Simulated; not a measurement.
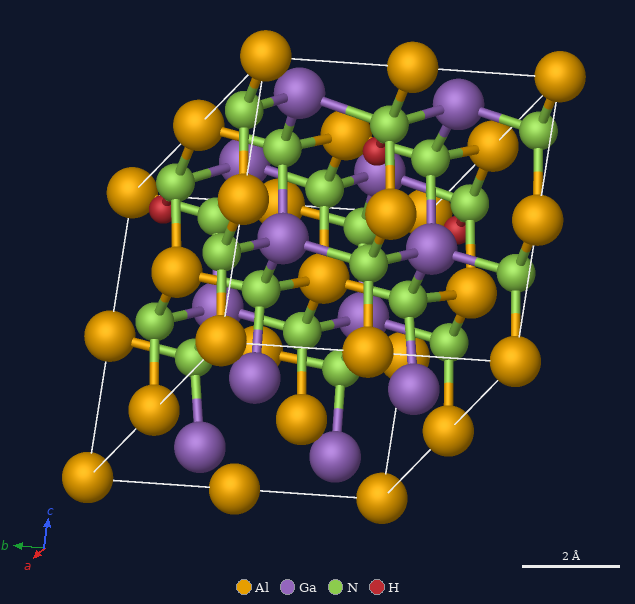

We look at a ball-and-stick model of the crystal from a general direction. The wireframe shows the conventional unit cell.

The composition is Al4Ga4HN8.

### What surrounds each Ga atom?

Four N in a distorted tetrahedral arrangement at about 1.9 to 2.1 Å.

### What lies around H?

One N at about 1.0 Å.

### Is the bonded network molecular, chain-like, layered or three-dimensional?

The bonds build a three-dimensional framework.

The cell started as a structure listed in the Materials Project, repeated into a supercell with a point defect put in. Later steps of the study changed the cell or its atoms. It was run through an electronic-structure code as a DFT input.

A run of the PBE path search behind this (17 atoms in its input) needed 72 s of wall time on 4 threads of Intel Xeon Platinum 8488C (Sapphire Rapids), with a peak memory of 1.2 GiB. The host was shared, and the program was a development build.
